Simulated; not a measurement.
Structure data:

```
CELL_PARAMETERS angstrom
5.93674 0.00000 0.00000
0.00000 5.93674 0.00000
0.00000 0.00000 5.93674
ATOMIC_POSITIONS crystal
In 0.00000 0.00000 0.00000
As 0.25000 0.25000 0.25000
In 0.00000 0.50000 0.50000
As 0.25000 0.75000 0.75000
In 0.50000 0.00000 0.50000
As 0.75000 0.25000 0.75000
In 0.50000 0.50000 0.00000
As 0.75000 0.75000 0.25000
```

Q: What does this file describe?

A: Formula: InAs. It belongs to space group F-43m (No. 216) and has a face-centred cubic lattice. The prototype is zinc blende (sphalerite type). Atoms per cell: 8 (4 In, 4 As). Each In atom has four As in a tetrahedral arrangement at 2.57 Å around it. Each As atom has four In in a tetrahedral arrangement at 2.57 Å around it. The bonds build a three-dimensional framework.

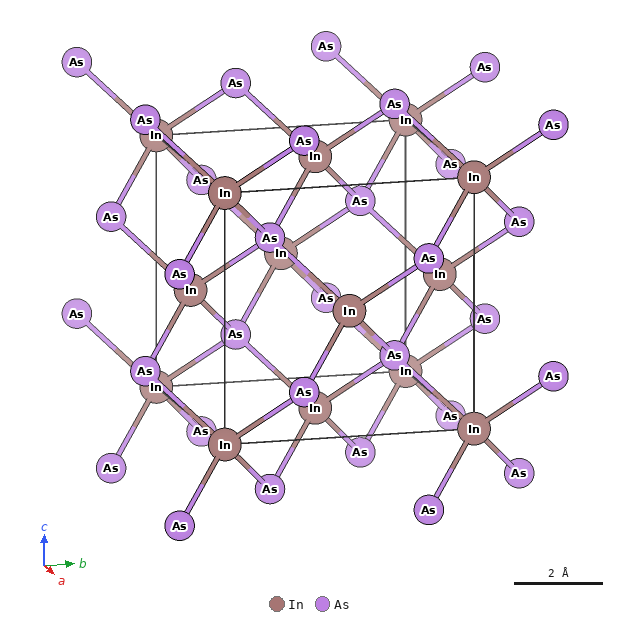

A ball-and-stick picture of a crystal structure, seen slightly off an axis. The wireframe shows the conventional unit cell. Neighbours across the faces are drawn wherever a bond reaches them. Colours: indium brown, arsenic purple.

Origin of the cell: a structure as deposited in the Crystallography Open Database. The cell was then strained or its atoms displaced on purpose. It was run through an electronic-structure code as a DFT input.

Timing: the PBEsol phonon run behind this took 54 s (wall time) on one thread of AMD EPYC 7R43 (Zen 3), with a peak memory of 0.79 GiB. Launch command: `dft run input.yaml --threads 1 --pin off --max-ram 3072MiB --backend cpu --events-out ev --progress --plain --runs-dir out`. The host was shared, so the time is rough. The program was a development build.
